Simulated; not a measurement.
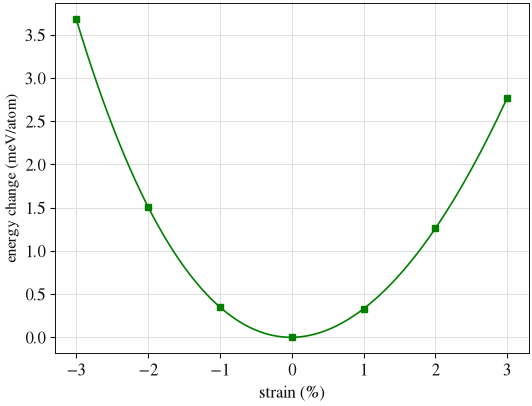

The figure shows the energy change against strain.

Calculation: energy, stress and cell of a relaxed crystal along a series of strains, atoms and what the cell freedom names relaxed within the symmetry; stress is positive in compression; plane waves with PAW datasets, Γ-centred k mesh; energies extrapolated to zero smearing. Level: PBEsol, no spin polarisation.

For which of these solids was it computed?
A. Ag₃Sb, Pmm2 (No. 25), 18.9 Å³/atom, strain kind isotropic
B. TaNi₃, I4/mmm (No. 139), 11.9 Å³/atom, strain kind shear ca
C. CsHgBr₃, Pm-3m (No. 221), 33.9 Å³/atom, strain kind uniaxial c

C, CsHgBr₃: energy change from 0.00 meV/atom to 3.68 meV/atom. The others give: TaNi₃, energy change from 0.00 meV/atom to 72.47 meV/atom; Ag₃Sb, energy change from 0 meV/atom to 244 meV/atom.

For Ag₃Sb, limits of the calculation: given cell holds a small stress on this mesh.

For TaNi₃, limits of the calculation: given cell holds a small stress on this mesh; no spin polarisation, a magnetic state may lie lower.

Cost: 20 timed runs behind this (inputs of 4 to 8 atoms) took 6.3 s to 4.4 min of wall time each (median 2.2 min), on one thread of various Arm Neoverse and Intel Xeon processors. The hosts were shared with other jobs. The program was a development build.
